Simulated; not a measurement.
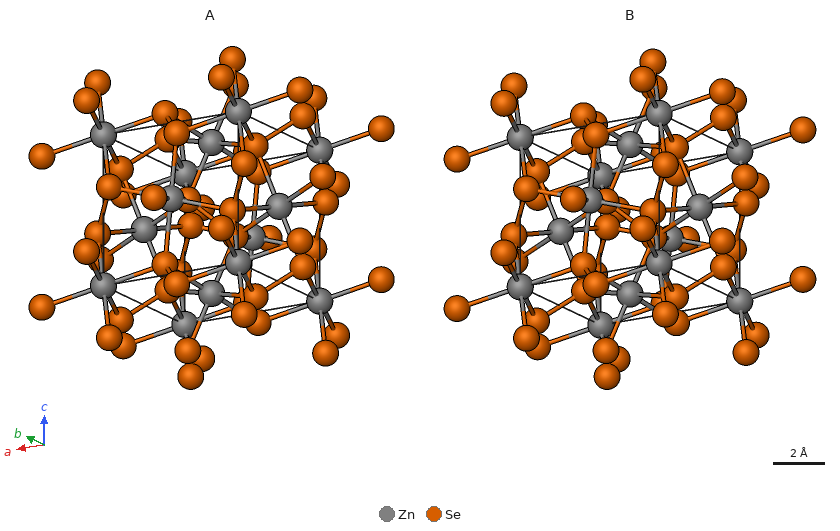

Two geometries of a crystal of ZnSe$_{2}$ (set up in Pa-3): one is the relaxed structure, the other was perturbed away from it. A ball-and-stick model of the cell of the calculation, seen from a free direction.

The calculation used DFT PBEsol, scalar-relativistic, plane waves, PAW. Settings: plane-wave cutoff 420 eV; k-point mesh 6 × 6 × 6; occupations gaussian; smearing width 0.02 eV; no spin polarisation.

**Which one is perturbed?**

Structure B is the perturbed one. Uniaxial strain along a, +3.0 %, is applied. The b and c axes and the atoms are relaxed. The drawn cell changes as follows: a 6.239 → 6.426 Å (+3.0 %), b 6.239 → 6.177 Å (−1.0 %), c 6.239 → 6.178 Å (−1.0 %); the volume changes by +1.0 %. The largest moves relative to the cell, 0.008 Å, are those of Se atoms. Zn stays in place. Some distances before and after: Se–Zn 2.620 → 2.597 to 2.691 Å. The space group (tolerance 0.01 Å) goes from Pa-3 (No. 205) to Pbca (No. 61). It costs 2.9 meV per atom. The pressure goes from 0.0 to −0.5 GPa. The principal stresses (compression positive) are −1.5 GPa along a and none across it. The gap on the k-mesh goes from 0.69 to 0.57 eV.

Wall times with 12 atoms in the input, where recorded: PBEsol single point, 15 s; PBEsol cell relaxation, 3.4 min. They ran on 2 threads of Arm Neoverse V2. Launch command: `dft run input.yaml --threads 2 --pin off --max-ram 5120MiB --backend cpu --events-out ev --progress --plain --runs-dir out`. This isn't a like-for-like benchmark. The hosts were shared, and the program was a development build.
